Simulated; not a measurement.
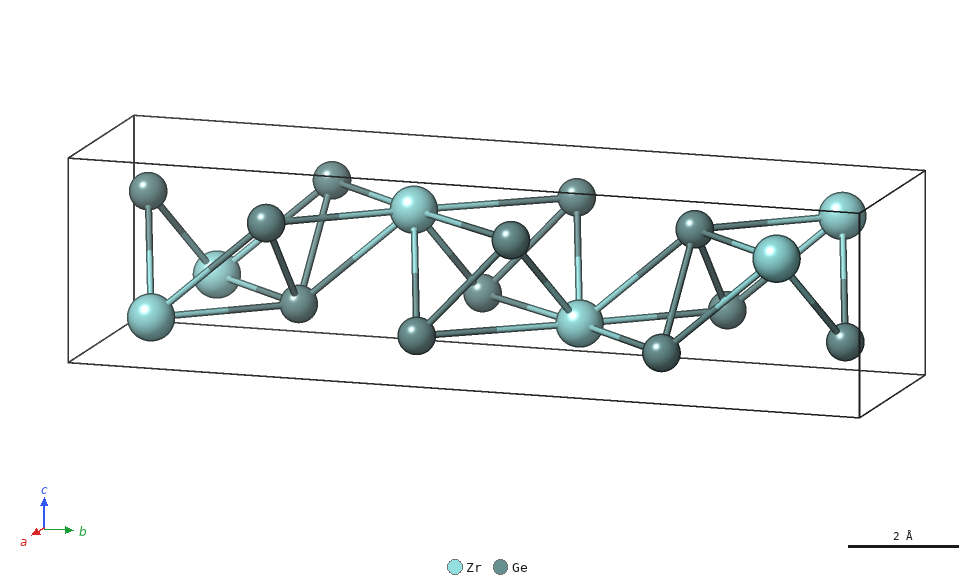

Drawn in the ball-and-stick manner and seen slightly off an axis. One conventional unit cell is framed, with atoms on its boundary repeated. Cell: a = 3.85 Å, b = 15.15 Å, c = 3.81 Å, α = 90.00°, β = 90.00°, γ = 90.00°.

The model was built from a structure as deposited in the Crystallography Open Database. Earlier steps of the study may have refined or changed the cell and positions. A calculation with the program used it as input.

**What can be read from this drawing?**

It has the composition ZrGe2. It belongs to space group Cmcm (No. 63) and has a base-centred orthorhombic lattice. Content of the cell: 4 Zr, 8 Ge (Z = 4). The coordination shell of Zr holds ten Ge at about 2.8 to 3.1 Å. Ge takes two kinds of site: 4c with four Zr and four Ge (about 2.9 Å to Zr, 2.7 Å to Ge); 4c with six Zr and two Ge (about 2.8 to 3.1 Å to Zr, 2.6 Å to Ge). Some metal-metal contacts may not be counted. The bonds build a three-dimensional framework.

Run with an electronic-structure code, DFT PBEsol, scalar-relativistic, plane waves, PAW and these settings: an energy cutoff of 420 eV, k-points about 0.17 Å⁻¹ apart, Gaussian smearing of 0.1 eV, no spin polarisation.

**Is it conducting or gapped at this level?**

No gap: in this calculation bands cross the Fermi level.

**Predict the Bader charges.**

Zr +1.30 e; Ge -0.81 to -0.49 e.

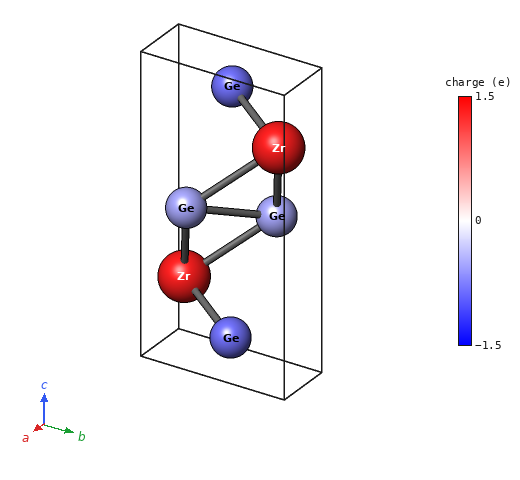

The atoms coloured by those charges. The run's cell of 6 atoms is drawn in a reduced setting, so axes and origin can differ from the first picture.

**Has the structure come to rest?**

No. The largest force is 0.03 eV/Å, on Ge. The pressure is -4.4 GPa, so the cell would contract.

The PBEsol single point behind this (6 atoms in its input) took 8.1 min of wall time on one thread of Intel Xeon at 2.5 GHz (Skylake/Cascade Lake), with a peak memory of 1.4 GiB. The command was `dft run input.yaml --threads 1 --pin off --max-ram 2560MiB --backend cpu --events-out ev --progress --plain --runs-dir out`. The host was shared, so the time is rough. The program was a development build.
